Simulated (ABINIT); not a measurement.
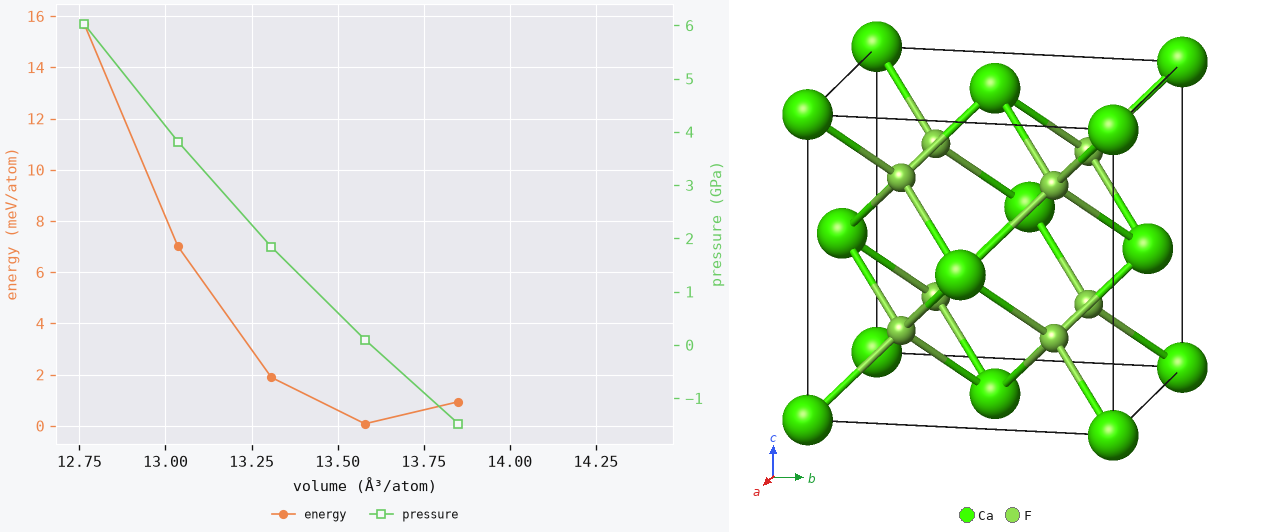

Plotted: energy and pressure against volume for CaF₂, space group Fm-3m (No. 225). The conventional cell is drawn beside the plot.

Structure:
```yaml
crystal:
  lattice:
    - [0.00000, 2.73100, 2.73100]
    - [2.73100, 0.00000, 2.73100]
    - [2.73100, 2.73100, 0.00000]
  atoms:
    - { symbol: Ca, position: [0.00000, 0.00000, 0.00000] }
    - { symbol: F, position: [0.75000, 0.75000, 0.75000] }
    - { symbol: F, position: [0.25000, 0.25000, 0.25000] }
```

Computed with ABINIT 10.8.3: plane-wave DFT, no spin polarisation; energies at scaled volumes of the given cell, shape and fractions fixed, counted from the fit's minimum, third-order Birch-Murnaghan fit. Level: PBE with D3(BJ).

- k mesh: 8×8×8
- occupations: Fermi–Dirac
- smearing width: 0.05 eV
- potentials: JTH PAW PBE v2.0
- wave cutoff: 625.9 eV
- program settings: ecut fine grid 1224.51 eV

The points at volume 14.12 Å³/atom and 14.39 Å³/atom are left out of the plot. What values does the calculation give there?

| volume (Å³/atom) | energy (meV/atom) | pressure (GPa) |
| --- | --- | --- |
| 14.12 | 4.30 | −2.86 |
| 14.39 | 9.93 | −4.13 |

Note: pressures at fixed basis lie under the slope of the energies.

Timing: the PBE+D3(BJ) equation of state behind this (3 atoms in its input) took 2.6 min (wall time) on one thread of Arm Neoverse V1. Command: `abinit run.abi > log 2>&1`. The host was shared with other jobs, which can slow a run.
